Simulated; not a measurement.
Start from this file.

```
Ca Se
1.0
     4.35997    0.00000    0.00000
     0.00000    4.35997    0.00000
     0.00000    0.00000    5.93506
Ca Se
2 2
Direct
  0.00000 0.00000 0.00000
  0.50000 0.50000 0.50000
  0.00000 0.00000 0.50000
  0.50000 0.50000 0.00000
```

What does this file describe?

The compound is CaSe. The structure has I4/mmm (No. 139) symmetry and a body-centred tetragonal lattice. Content of the cell: 2 Ca, 2 Se (Z = 2). Around each Ca lie six Se in an octahedral arrangement at 2.97 to 3.08 Å. Around each Se lie six Ca in an octahedral arrangement at 2.97 to 3.08 Å. The bonds build a three-dimensional framework.

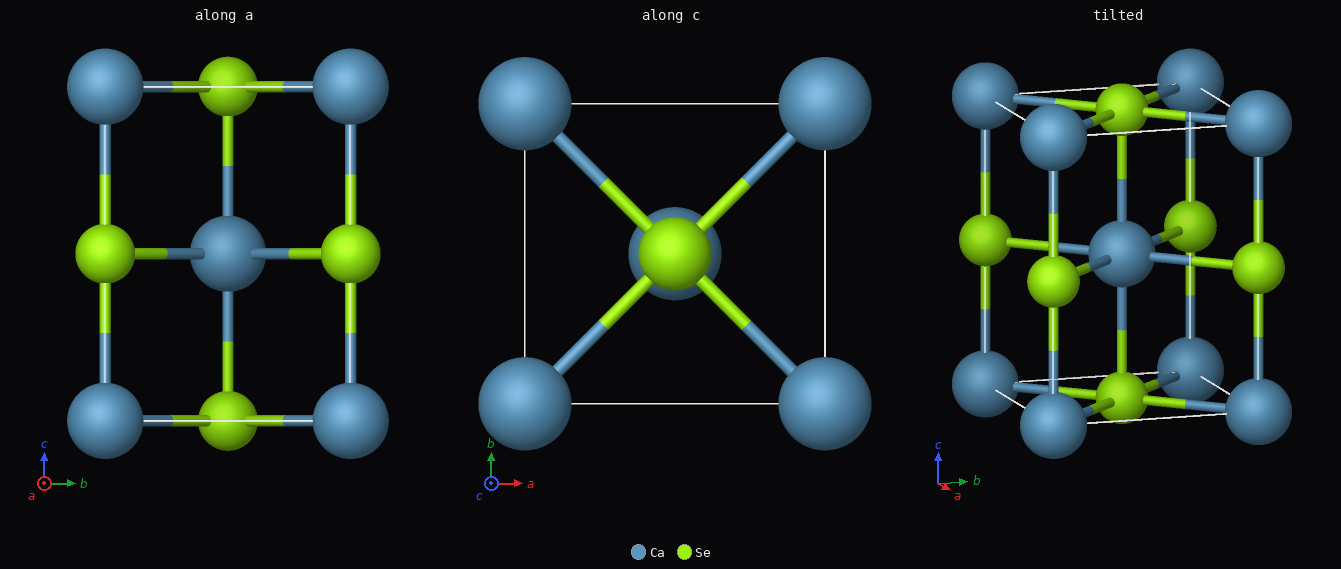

The crystal in a ball-and-stick representation, seen along the a axis, along the c axis and slightly off an axis. The box is the conventional unit cell; atoms on or close to its faces, edges and corners are drawn wherever they repeat.

The cell started as a structure based on an entry of the Crystallography Open Database. The cell was then strained or its atoms displaced on purpose. A calculation with the program used it as input.

Timing: the PBE single point behind this (2 atoms in its input) took 0.85 s (wall time) on 4 threads of Arm Neoverse V2, with a peak memory of 0.36 GiB. The command was `dft run input.yaml --threads 4 --pin off --max-ram 5529MiB --backend cpu --events-out ev --progress --plain --runs-dir out`. The host was shared with other jobs. The program was a development build.
